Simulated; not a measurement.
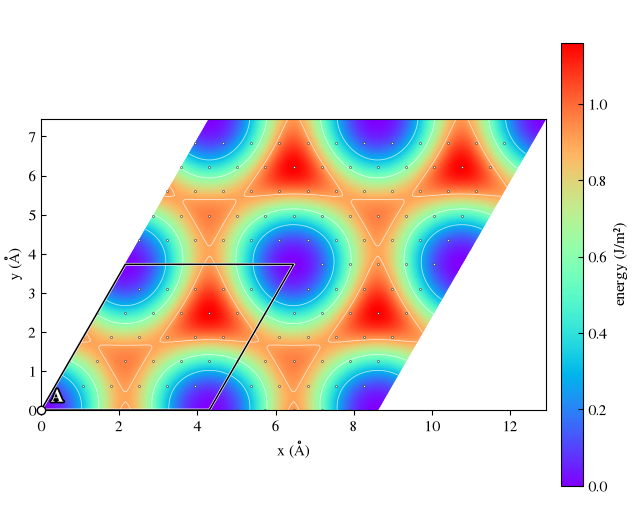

GaSb (P6_3mc, No. 186; 8 atoms in the cell). Gamma surface: rigid slide across a plane, one fault a cell; the plane is (0 0 1) of the conventional cell, and the faces at the cut hold Ga and Sb. Places are given modulo a cell vector. The map is drawn in real space over the plane of the slide. Nothing is relaxed (rigid halves, spacing across the cut fixed). The scan uses a 6 × 6 grid; 10 points were computed and 26 follow by symmetry. All energies are given in J/m² relative to the lowest grid point. Method: DFT PBEsol, scalar-relativistic, plane waves, PAW. Settings: cutoff 420 eV, k-mesh 10×10×3 in the order of the run's cell vectors, gaussian smearing 0.15 eV, no spin polarisation.

The picture shows a smooth colour map with a few white contour lines, dots at the grid points, the outline of one cell of the 2 × 2 shown, the point A. Between grid points the surface is interpolated.

**Find the lowest pass out of the well at A.**

The easiest path leads from the well at (0/6, 0/6) of the cell vectors to its copy one period on. Its highest point lies about 0.9 J/m² above the bottom of the first well on the interpolated surface, at about (0.45, 0.09) of the cell vectors. The start is the relaxed structure and all else is held, so a fully relaxed path at this level can only be lower.

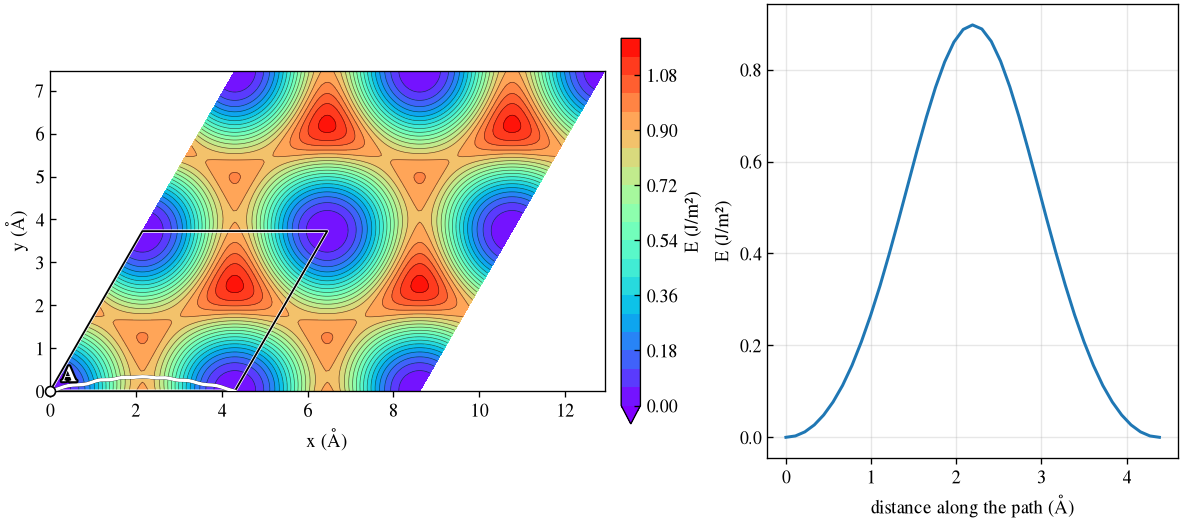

The picture shows filled contours, a line along the lowest path, the outline of one cell of the 2 × 2 shown, the energy along the path at the right. Between grid points the surface is interpolated.

PAW datasets: the set soft_1.

Time and hardware: the run behind this (8 atoms in its input) took 15 min of wall time on 4 threads of Arm Neoverse N1. Command: `dft run input.yaml --threads 4 --pin off --max-ram 8192MiB --backend cpu --events-out ev --progress --plain --runs-dir out`. The host was shared, so the time is rough. The program was a development build.
